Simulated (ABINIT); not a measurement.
# Geometry relaxation, with input and output: MgB$_{2}$ (part 2 of 2)

The same run, continued: MgB$_{2}$ (3 atoms in the cell); Kohn-Sham DFT of a periodic cell, PW91, JTH PAW PBE v2.0, no spin polarisation (ABINIT 10.8.3); cutoff 625.86 eV, 10×10×8 k-mesh, fermi-dirac of 0.05 eV. The structure derives from an entry of the Crystallography Open Database.

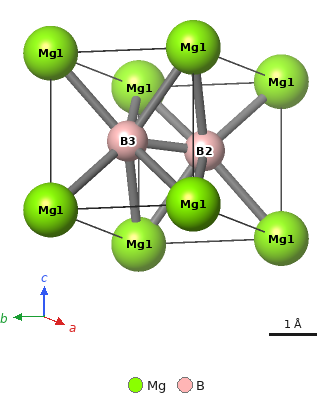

Figure 1. The geometry at step 1 of the log (ball-and-stick view of the cell of the calculation, seen at an oblique angle; atoms are numbered from 1 in the order of the input).

**Log, continued**
```
 ------------------------------------------------
 Atom  Sphere_radius  Integrated_density
    1        1.90158          8.25981167
    2        1.70617          1.82893363
    3        1.70617          1.82893363

---OUTPUT-----------------------------------------------------------------------

 Cartesian coordinates (xcart) [bohr]
 -1.53784413252119E-29 -8.87874723866839E-30  0.00000000000000E+00
  2.91160538769421E+00  1.68101615438942E+00  3.32632025970538E+00
  5.99062387156012E-17  3.36203230877885E+00  3.32632025970538E+00
 Reduced coordinates (xred)
 -3.52118259570707E-30 -1.76059129780608E-30  0.00000000000000E+00
  6.66666666666666E-01  3.33333333333333E-01  5.00000000000000E-01
  3.33333333333333E-01  6.66666666666666E-01  5.00000000000000E-01
 Cartesian forces (fcart) [Ha/bohr]; max,rms= 1.51281E-28 6.81601E-29 (free atoms)
 -0.00000000000000E+00  3.55954702507161E-29 -0.00000000000000E+00
  4.62398722459909E-29 -1.51280748565543E-28 -0.00000000000000E+00
 -4.62398722459909E-29  1.15685278314827E-28 -0.00000000000000E+00
 Gradient of E wrt nuclear positions in reduced coordinates (gred)
 -0.00000000000000E+00 -1.79509681543626E-28 -0.00000000000000E+00
 -2.69264522315439E-28  8.97548407718129E-28 -0.00000000000000E+00
  2.69264522315439E-28 -7.18038726174503E-28 -0.00000000000000E+00
 Scale of Primitive Cell (acell) [bohr]
  5.82321077538843E+00  5.82321077546691E+00  6.65264051941077E+00
 Real space primitive translations (rprimd) [bohr]
  5.82321077538843E+00  0.00000000000000E+00  0.00000000000000E+00
 -2.91160538769421E+00  5.04304846316828E+00  0.00000000000000E+00
  0.00000000000000E+00  0.00000000000000E+00  6.65264051941077E+00
 Unitary Cell Volume (ucvol) [Bohr^3]=  1.95366325539216E+02
 Angles (23,13,12)= [degrees]
  9.00000000000000E+01  9.00000000000000E+01  1.19999999999554E+02
 Lengths [Bohr]
  5.82321077538843E+00  5.82321077546691E+00  6.65264051941077E+00
 Stress tensor in cartesian coordinates (strten) [Ha/bohr^3]
  1.89820342428176E-05  0.00000000000000E+00  0.00000000000000E+00
  0.00000000000000E+00  1.89820339409844E-05  0.00000000000000E+00
  0.00000000000000E+00  0.00000000000000E+00  1.47359631974386E-05
 Total energy (etotal) [Ha]= -6.93942086727690E+01

 Difference of energy with previous step (new-old):
           Absolute (Ha)=-1.53461E-05
           Relative     =-2.21144E-07

--- Iteration: ( 3/60) Internal Cycle: (1/1)
--------------------------------------------------------------------------------

---SELF-CONSISTENT-FIELD CONVERGENCE--------------------------------------------

--- !BeginCycle
iteration_state: {dtset: 1, itime: 3, icycle: 1, }
solver: {iscf: 17, nstep: 100, nline: 4, wfoptalg: 10, }
tolerances: {tolvrs: 1.00E-09, }
...

     iter   Etot(hartree)      deltaE(h)  residm     nres2
 ETOT  1  -69.394261720585    -6.939E+01 5.181E-01 1.977E-02
 ETOT  2  -69.394221758337     3.996E-05 3.165E-04 2.486E-03
 ETOT  3  -69.394215526578     6.232E-06 1.074E-04 4.138E-04
 ETOT  4  -69.394214456638     1.070E-06 3.575E-05 9.160E-06
 ETOT  5  -69.394214453119     3.519E-09 1.473E-04 2.737E-07
 ETOT  6  -69.394214453609    -4.900E-10 9.435E-06 1.113E-08
 ETOT  7  -69.394214453589     2.014E-11 9.996E-06 2.695E-10

 At SCF step    7       nres2   =  2.70E-10 < tolvrs=  1.00E-09 =>converged.

 Cartesian components of stress tensor (hartree/bohr^3)
  sigma(1 1)= -1.19410815E-06  sigma(3 2)=  0.00000000E+00
  sigma(2 2)= -1.19410845E-06  sigma(3 1)=  0.00000000E+00
  sigma(3 3)=  3.23724735E-06  sigma(2 1)=  0.00000000E+00

--- !ResultsGS
iteration_state: {dtset: 1, itime: 3, icycle: 1, }
comment   : Summary of ground state results
lattice_vectors:
- [  5.8162817,   0.0000000,   0.0000000, ]
- [ -2.9081408,   5.0370477,   0.0000000, ]
- [  0.0000000,   0.0000000,   6.6465039, ]
lattice_lengths: [   5.81628,    5.81628,    6.64650, ]
lattice_angles: [ 90.000,  90.000, 120.000, ] # degrees, (23, 13, 12)
lattice_volume:   1.9472188E+02
convergence: {deltae:  2.014E-11, res2:  2.695E-10, residm:  9.996E-06, diffor: null, }
etotal    :  -6.93942145E+01
entropy   :   0.00000000E+00
fermie    :   2.59926078E-01
cartesian_stress_tensor: # hartree/bohr^3
- [ -1.19410815E-06,   0.00000000E+00,   0.00000000E+00, ]
- [  0.00000000E+00,  -1.19410845E-06,   0.00000000E+00, ]
- [  0.00000000E+00,   0.00000000E+00,   3.23724735E-06, ]
pressure_GPa:  -8.3264E-03
xred      :
- [  3.7834E-30,   1.2882E-29,   0.0000E+00, Mg]
- [  6.6667E-01,   3.3333E-01,   5.0000E-01,  B]
- [  3.3333E-01,   6.6667E-01,   5.0000E-01,  B]
cartesian_forces: # hartree/bohr
- [ -0.00000000E+00,  -0.00000000E+00,  -0.00000000E+00, ]
- [  4.62949592E-29,  -2.67284072E-29,  -0.00000000E+00, ]
- [ -4.62949592E-29,   2.67284072E-29,  -0.00000000E+00, ]
force_length_stats: {min:   0.00000000E+00, max:   5.34568143E-29, mean:   3.56378762E-29, }
...

 Integrated electronic density in atomic spheres:
 ------------------------------------------------
 Atom  Sphere_radius  Integrated_density
    1        1.90158          8.25972472
    2        1.70617          1.83512258
    3        1.70617          1.83512258

---OUTPUT-----------------------------------------------------------------------

 Cartesian coordinates (xcart) [bohr]
 -1.54575509942878E-29  6.48873727106159E-29  0.00000000000000E+00
  2.90814083070432E+00  1.67901589147865E+00  3.32325193926930E+00
 -2.35255733965036E-16  3.35803178295730E+00  3.32325193926930E+00
 Reduced coordinates (xred)
  3.78337783270132E-30  1.28820247304651E-29  0.00000000000000E+00
  6.66666666666666E-01  3.33333333333333E-01  5.00000000000000E-01
  3.33333333333333E-01  6.66666666666666E-01  5.00000000000000E-01
 Cartesian forces (fcart) [Ha/bohr]; max,rms= 4.62950E-29 2.51998E-29 (free atoms)
 -0.00000000000000E+00 -0.00000000000000E+00 -0.00000000000000E+00
  4.62949592180214E-29 -2.67284071661671E-29 -0.00000000000000E+00
 -4.62949592180214E-29  2.67284071661671E-29 -0.00000000000000E+00
 Gradient of E wrt nuclear positions in reduced coordinates (gred)
  0.00000000000000E+00 -0.00000000000000E+00  0.00000000000000E+00
 -2.69264522315439E-28  2.69264522315439E-28 -0.00000000000000E+00
  2.69264522315439E-28 -2.69264522315439E-28 -0.00000000000000E+00
 Scale of Primitive Cell (acell) [bohr]
  5.81628166140864E+00  5.81628166148703E+00  6.64650387853860E+00
 Real space primitive translations (rprimd) [bohr]
  5.81628166140864E+00  0.00000000000000E+00  0.00000000000000E+00
 -2.90814083070432E+00  5.03704767443596E+00  0.00000000000000E+00
  0.00000000000000E+00  0.00000000000000E+00  6.64650387853860E+00
 Unitary Cell Volume (ucvol) [Bohr^3]=  1.94721879830532E+02
 Angles (23,13,12)= [degrees]
  9.00000000000000E+01  9.00000000000000E+01  1.19999999999554E+02
 Lengths [Bohr]
  5.81628166140864E+00  5.81628166148703E+00  6.64650387853860E+00
 Stress tensor in cartesian coordinates (strten) [Ha/bohr^3]
 -1.19410814761883E-06  0.00000000000000E+00  0.00000000000000E+00
  0.00000000000000E+00 -1.19410845073227E-06  0.00000000000000E+00
  0.00000000000000E+00  0.00000000000000E+00  3.23724735421145E-06
 Total energy (etotal) [Ha]= -6.93942144535888E+01

 Difference of energy with previous step (new-old):
           Absolute (Ha)=-5.78082E-06
           Relative     =-8.33041E-08

 At Broyd/MD step   3, gradients are converged :
  max grad (force/stress) = 3.2372E-04 < tolmxf= 5.0000E-04 ha/bohr (free atoms)

================================================================================

 ----iterations are completed or convergence reached----

 Mean square residual over all n,k,spin=   28.804E-09; max=  99.964E-07
 reduced coordinates (array xred) for    3 atoms
       0.000000000000      0.000000000000      0.000000000000
       0.666666666667      0.333333333333      0.500000000000
       0.333333333333      0.666666666667      0.500000000000
 rms dE/dt=  1.7951E-28; max dE/dt=  2.6926E-28; dE/dt below (all hartree)
    1       0.000000000000      0.000000000000      0.000000000000
    2      -0.000000000000      0.000000000000      0.000000000000
    3       0.000000000000     -0.000000000000      0.000000000000

 cartesian coordinates (angstrom) at end:
    1     -0.00000000000000     0.00000000000000     0.00000000000000
    2      1.53892185266122     0.88849694591172     1.75858919115747
    3     -0.00000000000000     1.77699389182344     1.75858919115747

 cartesian forces (hartree/bohr) at end:
    1     -0.00000000000000    -0.00000000000000    -0.00000000000000
    2      0.00000000000000    -0.00000000000000    -0.00000000000000
    3     -0.00000000000000     0.00000000000000    -0.00000000000000
 frms,max,avg= 2.5199784E-29 4.6294959E-29   0.000E+00  0.000E+00  0.000E+00 h/b

 cartesian forces (eV/Angstrom) at end:
    1     -0.00000000000000    -0.00000000000000    -0.00000000000000
    2      0.00000000000000    -0.00000000000000    -0.00000000000000
    3     -0.00000000000000     0.00000000000000    -0.00000000000000
 frms,max,avg= 1.2958250E-27 2.3805825E-27   0.000E+00  0.000E+00  0.000E+00 e/A
 length scales=  5.816281661409  5.816281661487  6.646503878539 bohr
              =  3.077843705322  3.077843705364  3.517178382315 angstroms
 Fermi (or HOMO) energy (hartree) =   0.25993   Average Vxc (hartree)=  -0.39540
 Eigenvalues (hartree) for nkpt=  70  k points:
 kpt#   1, nband= 12, wtk=  0.00125, kpt=  0.0000  0.0000  0.0000 (reduced coord)
  -2.50612   -1.28712   -1.28712   -1.28650   -0.19815    0.15048    0.27164    0.27164
   0.32071    0.49211    0.49211    0.55784
      occupation numbers for kpt#   1
   2.00000    2.00000    2.00000    2.00000    2.00000    2.00000    0.00340    0.00340
   0.00000    0.00000    0.00000    0.00000
 prteigrs : prtvol=0 or 1, do not print more k-points.

--- !EnergyTerms
iteration_state     : {dtset: 1, itime: 3, icycle: 1, }
comment             : Components of total free energy in Hartree
kinetic             :  7.01724542490983E+00
hartree             :  1.38730626851440E+01
xc                  : -3.53091166303479E+00
Ewald energy        : -3.70054392832316E+01
psp_core            :  1.64256852206719E+00
local_psp           : -4.26443025896314E+01
PAW spherical_terms : -8.74621860106513E+00
internal            : -6.93939955048419E+01
'-kT*entropy'       : -2.21101340174917E-04
total_energy        : -6.93942166061820E+01
total_energy_eV     : -1.88831283130809E+03
...

--- !EnergyTermsDC
iteration_state     : {dtset: 1, itime: 3, icycle: 1, }
comment             : '"Double-counting" decomposition of free energy'
band_energy         : -1.21132143321290E+01
Ewald energy        : -3.70054392832316E+01
psp_core            :  1.64256852206719E+00
xc_dc               : -1.29357205933592E+01
PAW spherical_terms : -8.98218766559604E+00
internal            : -6.93939933522486E+01
'-kT*entropy'       : -2.21101340174917E-04
total_energy_dc     : -6.93942144535888E+01
total_energy_dc_eV  : -1.88831277273304E+03
...

--- !EnergyTermsWithPAWCore
iteration_state     : {dtset: 1, itime: 3, icycle: 1, }
comment             : 'Components of total free energy, including PAW core contributions'
Total energy        : -2.50201345665999E+02
Total energy DC     : -2.50201343513406E+02
Total energy (eV)   : -6.80832545618171E+03
Total energy DC (eV): -6.80832539760667E+03
...

 Cartesian components of stress tensor (hartree/bohr^3)
  sigma(1 1)= -1.19410815E-06  sigma(3 2)=  0.00000000E+00
  sigma(2 2)= -1.19410845E-06  sigma(3 1)=  0.00000000E+00
  sigma(3 3)=  3.23724735E-06  sigma(2 1)=  0.00000000E+00

-Cartesian components of stress tensor (GPa)         [Pressure= -8.3264E-03 GPa]
- sigma(1 1)= -3.51318746E-02  sigma(3 2)=  0.00000000E+00
- sigma(2 2)= -3.51318835E-02  sigma(3 1)=  0.00000000E+00
- sigma(3 3)=  9.52431054E-02  sigma(2 1)=  0.00000000E+00

== END DATASET(S) ==============================================================
================================================================================

 -outvars: echo values of variables after computation  --------
            acell      5.8162816614E+00  5.8162816615E+00  6.6465038785E+00 Bohr
           etotal     -6.9394214454E+01
            fcart     -0.0000000000E+00 -0.0000000000E+00 -0.0000000000E+00
                       4.6294959218E-29 -2.6728407166E-29 -0.0000000000E+00
                      -4.6294959218E-29  2.6728407166E-29 -0.0000000000E+00
            rprim      1.0000000000E+00  0.0000000000E+00  0.0000000000E+00
                      -4.9999999999E-01  8.6602540379E-01  0.0000000000E+00
                       0.0000000000E+00  0.0000000000E+00  1.0000000000E+00
           strten     -1.1941081476E-06 -1.1941084507E-06  3.2372473542E-06
                       0.0000000000E+00  0.0000000000E+00  0.0000000000E+00
           xangst     -8.1797837170E-30  3.4336918891E-29  0.0000000000E+00
                       1.5389218527E+00  8.8849694591E-01  1.7585891912E+00
                      -1.2449197306E-16  1.7769938918E+00  1.7585891912E+00
             xred      3.7833778327E-30  1.2882024730E-29  0.0000000000E+00
                       6.6666666667E-01  3.3333333333E-01  5.0000000000E-01
                       3.3333333333E-01  6.6666666667E-01  5.0000000000E-01
 Calculation completed.
```

**Trajectory as extended XYZ (Å, eV, eV/Å), 3 frames, from step=0 to step=2**
```
3
Lattice="3.0850 0.0000 0.0000 -1.5425 2.6717 0.0000 0.0000 0.0000 3.5230" Properties=species:S:1:pos:R:3:forces:R:3 step=0 energy=-1888.31220
Mg    0.0000    0.0000    0.0000    0.0000   0.0000   0.0000
B     1.5425    0.8906    1.7615    0.0000   0.0000   0.0000
B     0.0000    1.7811    1.7615    0.0000   0.0000   0.0000
3
Lattice="3.0815 0.0000 0.0000 -1.5408 2.6687 0.0000 0.0000 0.0000 3.5204" Properties=species:S:1:pos:R:3:forces:R:3 step=1 energy=-1888.31262
Mg    0.0000    0.0000    0.0000    0.0000   0.0000   0.0000
B     1.5408    0.8896    1.7602    0.0000   0.0000   0.0000
B     0.0000    1.7791    1.7602    0.0000   0.0000   0.0000
3
Lattice="3.0778 0.0000 0.0000 -1.5389 2.6655 0.0000 0.0000 0.0000 3.5172" Properties=species:S:1:pos:R:3:forces:R:3 step=2 energy=-1888.31277
Mg    0.0000    0.0000    0.0000    0.0000   0.0000   0.0000
B     1.5389    0.8885    1.7586    0.0000   0.0000   0.0000
B     0.0000    1.7770    1.7586    0.0000   0.0000   0.0000
```

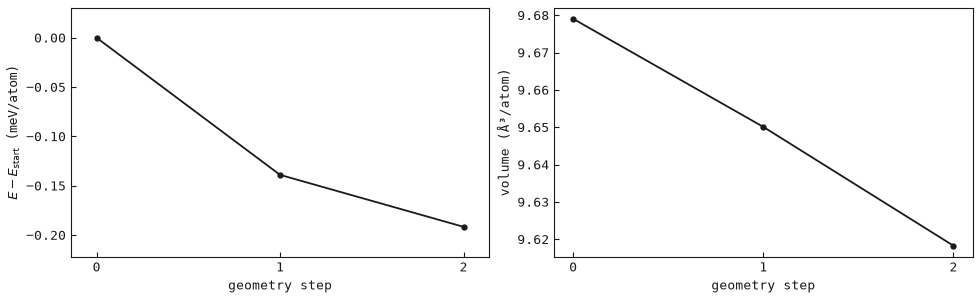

Figure 2. Progress of the relaxation, step by step (steps are counted from 0). After 2 geometry steps the energy has fallen by 0.2 meV per atom. All forces vanish by symmetry, so only the cell relaxes. The atoms keep their places relative to the cell (all moves are under 0.005 Å). The volume changes by −0.6 %, with a = b 3.085 → 3.078 Å (−0.2 %), c 3.523 → 3.517 Å (−0.2 %). Among the contacts that change: Mg1–B2 2.505 → 2.500 Å, B2–B3 1.781 → 1.777 Å. The space group stays P6/mmm (No. 191). (Atoms are counted from 1 in the order of the input.)

The run was set up as follows.

**Input**
```
# Pseudopotentials
pp_dirpath "./"
pseudos "Mg.GGA_PBE-JTH.xml, B.GGA_PBE-JTH.xml"

# Structure
acell 5.8298050945 5.8298050945 6.6575051371
rprim
     1.0000000000     0.0000000000     0.0000000000
    -0.5000000000     0.8660254038     0.0000000000
     0.0000000000     0.0000000000     1.0000000000
ntypat 2
znucl 12 5
natom 3
typat 1 2 2
xred
     0.0000000000     0.0000000000     0.0000000000
     0.6666666667     0.3333333333     0.5000000000
     0.3333333333     0.6666666667     0.5000000000
chkprim 0
chksymtnons 0
tolsym 1.0e-6

# Plane-wave basis
ecut 23.0
pawecutdg 45.0
pawxcdev 0
pawovlp -1

# k points
kptopt 1
ngkpt 10 10 8
nshiftk 1
shiftk 0.0 0.0 0.0

# Exchange and correlation
ixc -109134

# Bands and occupations
nband 12
occopt 3
tsmear 0.05 eV

# SCF cycle
nstep 100
tolvrs 1.0e-9

# Output
iomode 3
prtwf 0
prtden 0
prteig 0
prtebands 0

# Relaxation
ionmov 2
ntime 60
tolmxf 0.0005
optcell 2
dilatmx 1.08
ecutsm 0.5
```

Launched with:
```bash
abinit run.abi > log 2>&1
```

**Summary**

- outcome: converged
- space group (tolerance 0.01 Å): P6/mmm (191)
- electrons treated: 16
- free energy: −1888.3128 eV
- Fermi energy: 7.073 eV
- gap on the k-point mesh: none (metallic)
- pressure: −0.01 GPa
- final volume: 28.85 Å³
- largest force (length of the vector) at the end: under 0.001 eV/Å
- final cell: a = 3.078 Å, b = 3.078 Å, c = 3.517 Å, α = 90.00°, β = 90.00°, γ = 120.00°
- hardware: 1 thread of Arm Neoverse V1, 24 GiB of memory available, shared host
